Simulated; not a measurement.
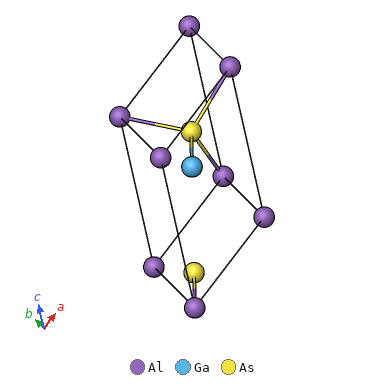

System: AlGaAs₂, space group R3m (No. 160). The picture shows the cell.

Input file:
```
crystal:
  lattice:
    - [2.0286926602, 1.1712662535, 6.6235789035]
    - [-2.0286926602, 1.1712662535, 6.6235789035]
    - [0.0, -2.342532507, 6.6235789035]
  atoms:
    - { symbol: Al, position: [0.999734901, 0.999734901, 0.999734901] }
    - { symbol: Ga, position: [0.5001568866, 0.5001568866, 0.5001568866] }
    - { symbol: As, position: [0.1246494072, 0.1246494072, 0.1246494072] }
    - { symbol: As, position: [0.6254598052, 0.6254598052, 0.6254598052] }
basis:
  ecutwfc: 420
kpoints:
  mp_grid: { grid: [12, 12, 12] }
hamiltonian:
  xc: pbe
scf:
  occupations: { method: fixed }
output:
  forces: true
  stress: true
  eigenvalues: true
  polarization: {}
elastic:
  mode: relaxed_ion
  stencil: two_point
```

Launched with:
```bash
dft run input.yaml --threads 2 --pin off --max-ram 7168MiB --backend cpu --events-out ev --progress --plain --runs-dir out
```

Calculation: proper piezoelectric stress tensor of an insulator from Berry phases at small strains, Voigt columns xx yy zz yz xz xy, Cartesian axes of the cell vectors; plane waves with PAW datasets, Γ-centred k mesh. Level: PBE, no spin polarisation.

| setting | value |
| --- | --- |
| wave cutoff | 420 eV |
| k mesh | 12×12×12 |
| occupations | fixed |
| pressure | 0 GPa |
| ions | relaxed |
| strain amplitude | 0.002 |

What does the calculation give for the piezoelectric tensor e in Voigt notation?

The largest component is e33 = −0.220 C/m². Eight components exceed 1 % of the largest: e15 = 0.138, e16 = −0.172, e21 = −0.172, e22 = 0.172, e24 = 0.138, e31 = 0.107, e32 = 0.107, e33 = −0.220 C/m².

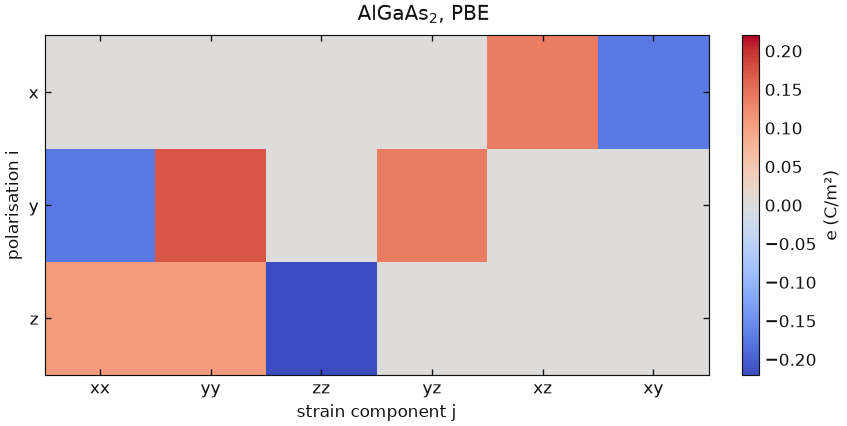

Keep in mind: a crossing between the sampled k points may be missed.

The PBE elastic-constant run behind this (4 atoms in its input) took 14 min (wall time) on 2 threads of Intel Xeon 6975P-C (Granite Rapids), with a peak memory of 2 GiB. The host was shared with other jobs. The program was a development build.
